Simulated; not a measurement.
SiF4: several calculations on one system

**1. A change**

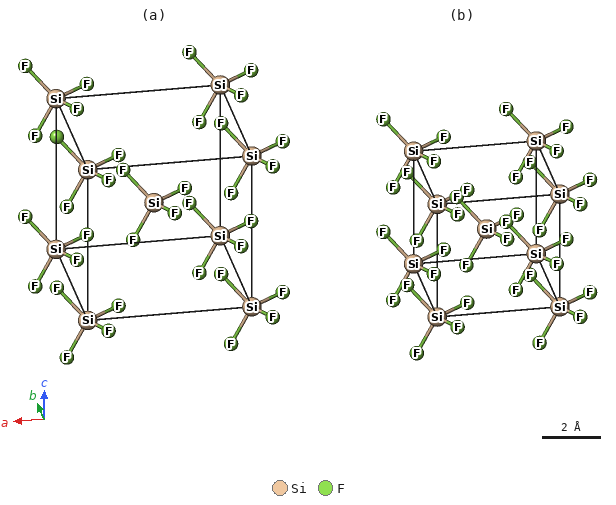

Left: solid SiF4 (set up in I-43m). Right: the same structure after one change, at the same scale. Style: ball-and-stick. Shown: the conventional cell (2 times the calculation's cell), from a free direction. Lengths and directions refer to the drawn axes.

These are results of DFT PBE, scalar-relativistic, plane waves, PAW, not measurements. (plane-wave cutoff 420 eV; occupations gaussian; smearing width 0.02 eV; no spin polarisation) The k-mesh is chosen for each cell (6×6×6, 8×8×8).

The crystal is put under a hydrostatic pressure of 60 GPa. Cell and atoms are relaxed at that pressure.

How do the computed properties respond?

Answer. The energy rises by 732 meV per atom. (The two runs use different k-meshes.) Pressure: 0.0 GPa before, 60.0 GPa after. The gap on the k-mesh: 7.82 eV before, 8.49 eV after. The volume changes by −58.3 %, with a = b = c 5.788 → 4.326 Å (−25.3 %). The largest moves relative to the cell, 0.36 Å, are those of F atoms. Si stays in place. Some distances before and after: F–Si 1.577 → 1.541 Å. The space group stays I-43m (No. 217).

**2. A change**

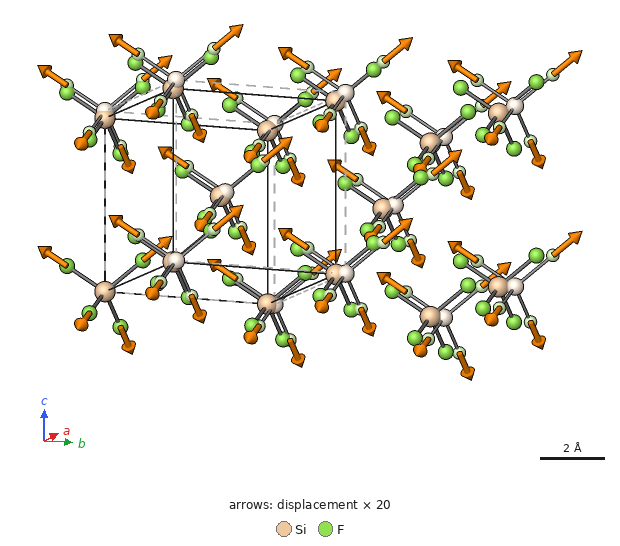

A crystal of SiF4 (set up in I-43m), drawn pale, and a changed version of it, drawn solid. The orange arrows show how the atoms are displaced (without the part that the change of the cell carries along), magnified 20 times. A ball-and-stick model of the cell of the calculation, repeated 1 × 2 × 1 with one cell outlined, seen from a free direction.

Computed with DFT PBE, scalar-relativistic, plane waves, PAW. Settings: plane-wave cutoff 420 eV; k-point mesh 4 × 4 × 4; occupations gaussian; smearing width 0.02 eV; no spin polarisation.

**Describe the change and its computed effect.**

Equal strain along all axes, −4.0 %, is applied. The cell is then held and the atoms relaxed. Cell: a = b = c 5.788 → 5.557 Å (−4.0 %). Volume −11.5 %. The largest moves relative to the cell, 0.062 Å, are those of F atoms. Si stays in place. The space group stays I-43m (No. 217). It costs 3.4 meV per atom. Pressure: 0.0 GPa before, 0.5 GPa after. The gap on the k-mesh: 7.82 eV before, 7.80 eV after.

**3. Series**

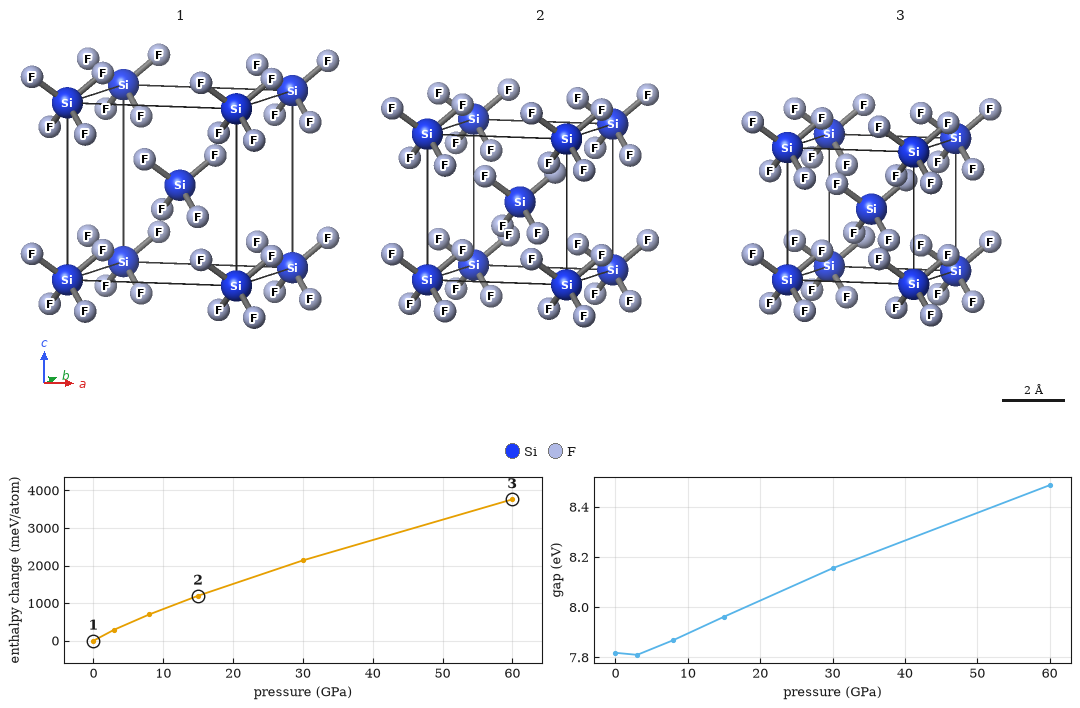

Members of a series of calculations on crystalline SiF4 (set up in I-43m), marked on the first curve. The picture is a ball-and-stick view of the conventional cell (2 times the calculation's cell), seen slightly off an axis. Lengths and directions refer to the drawn axes.

The calculation used DFT PBE, scalar-relativistic, plane waves, PAW. Settings: plane-wave cutoff 420 eV; occupations gaussian; smearing width 0.02 eV; no spin polarisation. The k-mesh is chosen for each cell (6×6×6, 8×8×8).

> Describe the series.

The structure is relaxed at several pressures. 1 (pressure 0.0 GPa): enthalpy change 0.0 meV/atom, volume 19.39 Å³ per atom, gap 7.82 eV. 2 (pressure 15.0 GPa): enthalpy change 1198 meV/atom, volume 10.82 Å³ per atom, gap 7.96 eV. 3 (pressure 60.0 GPa): enthalpy change 3763 meV/atom, volume 8.10 Å³ per atom, gap 8.49 eV. The rest compares 1 with 3. The drawn cell changes as follows: a = b = c 5.788 → 4.326 Å (−25.3 %); the volume changes by −58.3 %. Near-neighbour distances before and after: F–Si 1.577 → 1.541 Å.

Time and hardware: 8 of the runs behind this (inputs of 5 to 10 atoms) needed 6.7 to 38 s of wall time each (median 22 s), on one thread of Arm Neoverse V1 or Arm Neoverse V2. For example: PBE single point (10 atoms), 6.7 s; PBE cell relaxation (5 atoms), 7.2 s; PBE relaxation (10 atoms), 23 s. Launch command: `dft run input.yaml --threads 1 --pin off --max-ram 2560MiB --backend cpu --events-out ev --progress --plain --runs-dir out`. The times give a sense of scale, and aren't a controlled comparison. The hosts were shared with other jobs. The program was a development build.
